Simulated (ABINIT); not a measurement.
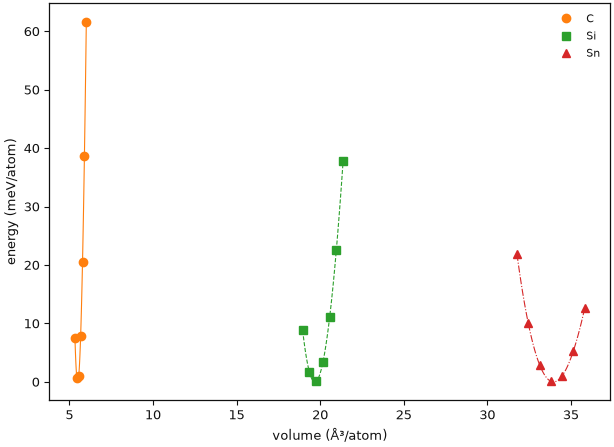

The picture above shows the energy against volume, with one curve for each element, for C, Si and Sn (all in space group Fd-3m (No. 227)).

Computed with ABINIT 10.8.3: plane-wave DFT, no spin polarisation; energies at scaled volumes of the given cell, shape and fractions fixed, counted from the fit's minimum, third-order Birch-Murnaghan fit. Level: LDA-VWN.

```csv
setting,value
occupations,Fermi–Dirac
smearing width,0.05 eV
potentials,JTH PAW LDA v2.0
```

Settings that differ: C: wave cutoff 544 eV, k mesh 13×13×13; Si: wave cutoff 408 eV, k mesh 8×8×8; Sn: wave cutoff 408 eV, k mesh 7×7×7.

**Order the curves by fitted equilibrium volume, smallest first.**

C 5.496, Si 19.687, Sn 33.963 Å³/atom.

**Order the curves by fitted bulk modulus, smallest first.**

Sn 43.8, Si 96.9, C 469.5 GPa.

Limits of the calculation: pressures at fixed basis lie under the slope of the energies; the cutoff is too low for a sound stress, which is left out (Sn).

Time and hardware: 3 timed runs behind this (LDA-VWN equation of state; inputs of 2 atoms) took 20 to 89 s of wall time each, on one thread of Arm Neoverse V1 or Arm Neoverse V2. Launch command: `abinit run.abi > log 2>&1`. The hosts were shared with other jobs, which can slow a run.
